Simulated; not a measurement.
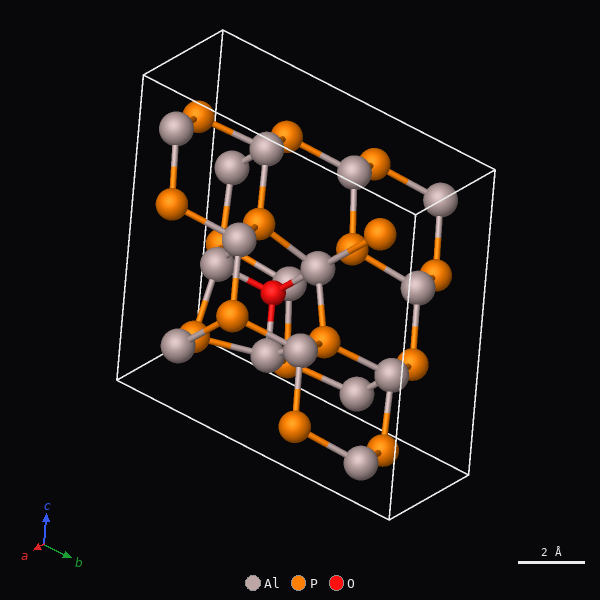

Drawn in the ball-and-stick manner and seen slightly off an axis. The wireframe shows the supercell. The host is AlP, in a cell of 32 sites, and the cell is neutral.

**Describe the defect.**

An interstitial oxygen atom. It is bonded to four Al in a tetrahedral arrangement at about 1.9 Å.

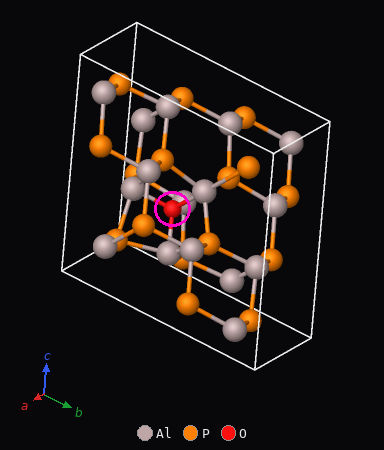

The same cell with a ring at the defect's site.

The atoms were relaxed in the host's cell with the program, DFT PBE, scalar-relativistic, plane waves, PAW.

Run time: the PBE relaxation behind this (33 atoms in its input) needed 50 s of wall time on 4 threads of Arm Neoverse V1, with a peak memory of 1 GiB. The machine was shared, and the program was a development build.
